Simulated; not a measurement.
The coordinates of a crystal:

```yaml
crystal:
  lattice:
    - [3.23453, 0.00000, 0.00000]
    - [0.00000, 3.15467, 0.00000]
    - [0.00000, 0.00000, 3.19460]
  atoms:
    - { symbol: W, position: [0.00000, 0.00000, 0.00000] }
    - { symbol: W, position: [0.50000, 0.50000, 0.50000] }
```

### Describe what this structure looks like.

The element is tungsten. Strictly the space group is Immm (No. 71, within 0.01 Å). It is a distorted form of a body-centred cubic structure, space group Im-3m (No. 229) within 0.25 Å: body-centred cubic (W type). The cell holds two atoms.

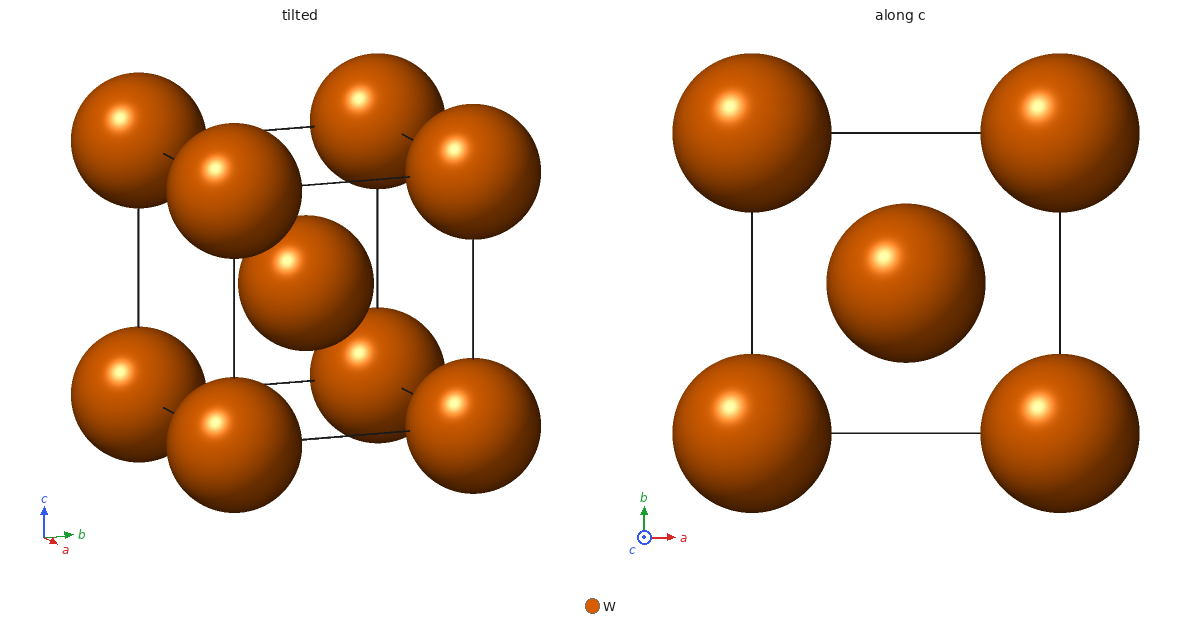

The image is a spheres-only drawing of a crystal, viewed slightly off an axis and along the c axis. The box is the drawn cell (a repeat of the simulation cell); atoms on or close to its faces, edges and corners are drawn wherever they repeat. Colours: tungsten orange.

The cell started as a measured structure from the Crystallography Open Database. The cell was then strained or its atoms displaced on purpose. An electronic-structure calculation with the program was run on it.

At this level of theory the run's own cell isn't at rest (stretched, at -7 GPa), so its distances can differ from those at equilibrium, the more so the softer the solid.

The r2SCAN single point behind this took 25 s of wall time on one thread of AMD EPYC 7R43 (Zen 3), with a peak memory of 0.63 GiB. The command was `dft run input.yaml --threads 1 --pin off --max-ram 2560MiB --backend cpu --events-out ev --progress --plain --runs-dir out`. The host was shared, and the program was a development build.
